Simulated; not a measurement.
**Run report: NbN (charge +1), single-point calculation**

- system: NbN (slab, 28 atoms in the cell, total charge +1)
- method: DFT, PBEsol, plane waves, PAW

The structure derives from an entry of the Crystallography Open Database.

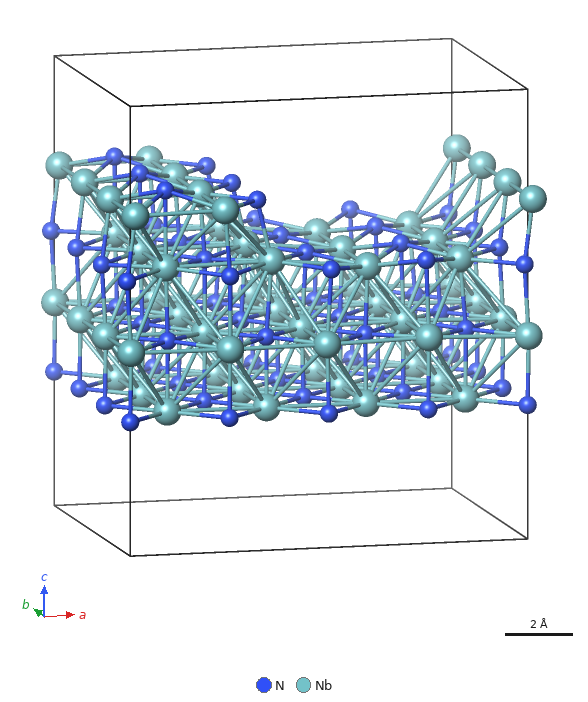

Fig. 1: The input geometry (ball-and-stick view of the 1 × 3 repeat of the cell, with the vacuum cut short, seen slightly off an axis).

**Input file**
```yaml
crystal:
  lattice:
    - [12.38991518, 0.0, 0.0]
    - [0.0, 3.097478795, 0.0]
    - [0.0, 0.0, 18.5707447816]
  atoms:
    - { symbol: "N", position: [0.0, 0.0, 0.0807722048] }
    - { symbol: "N", position: [0.1261764874, 0.5, 0.1975231921] }
    - { symbol: Nb, position: [0.002332094, 0.0, 0.1948617361] }
    - { symbol: Nb, position: [0.125, 0.5, 0.0807722048] }
    - { symbol: "N", position: [0.25, 0.0, 0.0807722048] }
    - { symbol: "N", position: [0.3743734692, 0.5, 0.1972902827] }
    - { symbol: Nb, position: [0.2515400502, 0.0, 0.1938315332] }
    - { symbol: Nb, position: [0.375, 0.5, 0.0807722048] }
    - { symbol: "N", position: [0.5, 0.0, 0.0807722048] }
    - { symbol: "N", position: [0.6231930012, 0.5, 0.1947399248] }
    - { symbol: Nb, position: [0.4956749469, 0.0, 0.1951970959] }
    - { symbol: Nb, position: [0.625, 0.5, 0.0807722048] }
    - { symbol: "N", position: [0.75, 0.0, 0.0807722048] }
    - { symbol: "N", position: [0.8765150481, 0.5, 0.1960669465] }
    - { symbol: Nb, position: [0.7515320983, 0.0, 0.1995205222] }
    - { symbol: Nb, position: [0.875, 0.5, 0.0807722048] }
    - { symbol: "N", position: [-0.0077994523, 0.0, 0.3132429679] }
    - { symbol: Nb, position: [0.1211813094, 0.5, 0.3187141821] }
    - { symbol: "N", position: [0.251556737, 0.0, 0.3145776105] }
    - { symbol: Nb, position: [0.3873778412, 0.5, 0.3222997193] }
    - { symbol: "N", position: [0.5062466995, 0.0, 0.318586784] }
    - { symbol: Nb, position: [0.629314415, 0.5, 0.3068086095] }
    - { symbol: "N", position: [0.7447947277, 0.0, 0.3271825947] }
    - { symbol: Nb, position: [0.8615486605, 0.5, 0.3126770247] }
    - { symbol: "N", position: [0.1200736642, 0.5, 0.4460972538] }
    - { symbol: Nb, position: [0.0129765914, 0.0, 0.4205193847] }
    - { symbol: "N", position: [0.3513088321, 0.5, 0.4241086212] }
    - { symbol: Nb, position: [0.2390309049, 0.0, 0.4238290075] }
basis:
  ecutwfc: 420
kpoints:
  mp_grid: { grid: [3, 12, 1] }
hamiltonian:
  xc: pbesol
scf:
  occupations: { method: gaussian, width: 0.1 }
output:
  forces: true
  eigenvalues: true
efield:
  axis: 3
  dipole_correction: true
  ramp_width: 0.04
total_charge: 1
```

Run as:
```bash
dft run input.yaml --threads 4 --pin off --max-ram 9216MiB --backend cpu --events-out ev --progress --plain --runs-dir out
```

**Log**
```
Error: efield: with total_charge ≠ 0 without external_charges — the saw-weighted dipole of a charged cell depends on the ramp position (the isolated-slab reference a dipole correction restores does not exist for a charged slab), so the field energy is ill-defined under the jellium convention; neutralise the cell or drop the efield: block, which crystal.periodic lets a charged slab do
```

**Outcome**

```tsv
quantity	value
outcome	refused by the program
hardware	4 threads of Intel Xeon (Granite Rapids), 192 GiB of memory available, shared host
```

**Diagnosis**

Settings chosen away from the usual ones: total_charge set to 1. The program refused the input: “efield: with total_charge ≠ 0 without external_charges — the saw-weighted dipole of a charged cell depends on the ramp position (the isolated-slab reference a dipole correction restores does not exist for a charged slab), so the field energy is ill-defined under the jellium convention …”

The run behind this (28 atoms in its input) lasted 0.02 s of wall time on 4 threads of Intel Xeon 6975P-C (Granite Rapids). The machine was shared, and the program was a development build.
